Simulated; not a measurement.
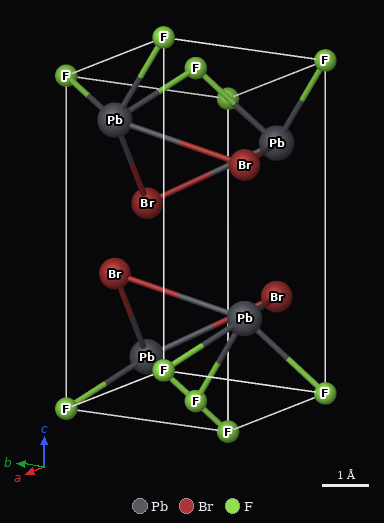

An orthographic ball-and-stick view of the structure, from a general direction. The edges of the conventional unit cell are marked.

- The material is PbBrF.
- It takes space group P4/nmm (No. 129) on a primitive tetragonal lattice.
- The structure is of the kind named PbFCl type.
- Cell content 2 Pb, 2 Br, 2 F; Z = 2.
- Coordination numbers (contacts within bonding distance): Pb 8, Br 4 and F 4.

The starting point was a structure as deposited in the Crystallography Open Database, scaled to 100.9 % of the listed volume. The atoms were relaxed in a fixed cell with DFT, PAW plane waves, r2SCAN.

Time and hardware: the run behind this (6 atoms in its input) needed 60 s of wall time on 2 threads of Arm Neoverse V1, with a peak memory of 0.79 GiB. The host was shared, and the program was a development build.
